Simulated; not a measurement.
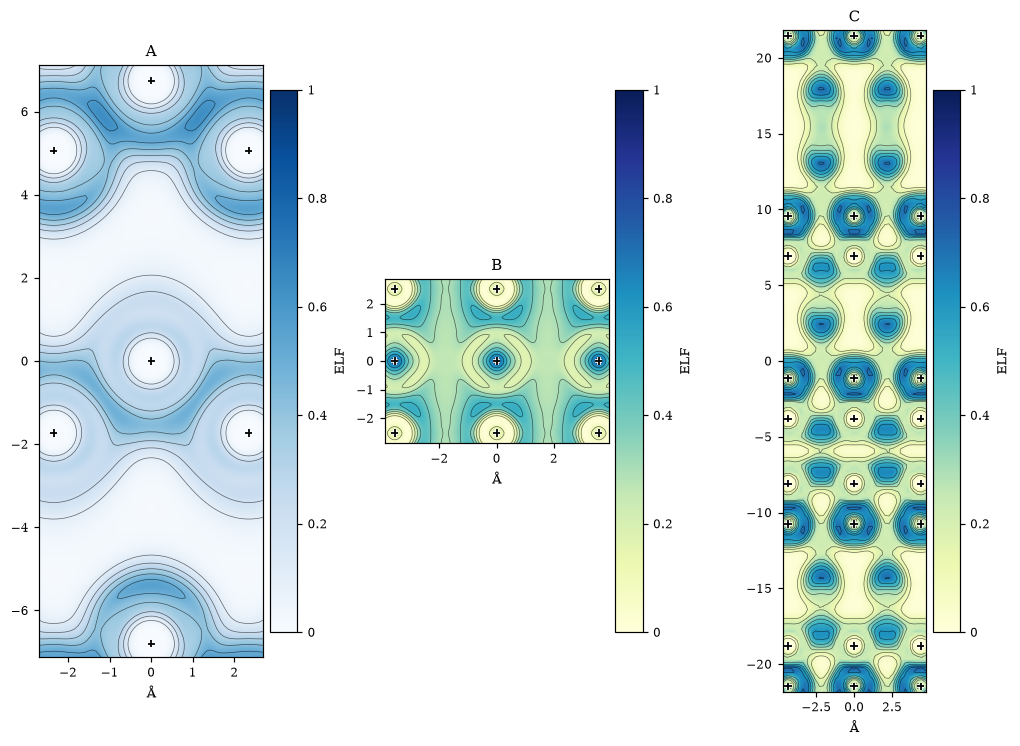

The electron localisation function of 3 systems, each on a plane through atoms (crosses mark nuclei in the plane).

Theory: DFT PBE, scalar-relativistic, plane waves, PAW.

System 1: AlNi$_{3}$, the (101) plane of the conventional cell. Space group Pm-3m; a cell that goes back to a database of computed crystals (as listed there, or changed since), not necessarily the ambient phase; spin-polarised.

```
Al Ni
1.0
     3.56668    0.00000    0.00000
     0.00000    3.56668    0.00000
     0.00000    0.00000    3.56668
Al Ni
1 3
Direct
  0.00000 0.00000 0.00000
  0.00000 0.50000 0.50000
  0.50000 0.00000 0.50000
  0.50000 0.50000 0.00000
```

System 2: InAs (interface cell), the (100) plane of the calculation cell. 

System 3: InSb (interface cell), the (010) plane of the calculation cell. 

```yaml
crystal:
  lattice:
    - [4.69155, 0.00000, 0.00000]
    - [0.00000, 4.69155, 0.00000]
    - [0.00000, 0.00000, 13.54309]
  atoms:
    - { symbol: In, position: [0.00000, 0.00000, 0.00148] }
    - { symbol: In, position: [0.50000, 0.50000, 0.24887] }
    - { symbol: Sb, position: [0.00000, 0.50000, 0.12752] }
    - { symbol: Sb, position: [0.50000, 0.00000, 0.37538] }
    - { symbol: Sb, position: [0.00000, 0.00000, 0.49962] }
    - { symbol: Sb, position: [0.50000, 0.50000, 0.74748] }
    - { symbol: In, position: [0.00000, 0.50000, 0.62613] }
    - { symbol: In, position: [0.50000, 0.00000, 0.87352] }
```

### Match each panel to its system.

Panel A is system 3, InSb: the plane holds In and Sb. Sb–Sb (2.89 Å): the ELF peaks at about 0.65 between the atoms. Panel B is system 1, AlNi$_{3}$: the plane holds Al and Ni. Al–Ni (2.52 Å): the ELF is about 0.40 at the midpoint. Panel C is system 2, InAs: the plane holds As and In. In–As (2.65 Å): the ELF is about 0.55 at the midpoint.

Run times: 3 timed runs behind this (PBE cell relaxation; inputs of 4 to 24 atoms) took 1.7 to 11 min of wall time each, on 1 to 2 threads of various Arm Neoverse and Intel Xeon processors. Launch command of the longest: `dft run input.yaml --threads 2 --pin off --max-ram 5120MiB --backend cpu --events-out ev --progress --plain --runs-dir out`. The hosts were shared, and the program was a development build.
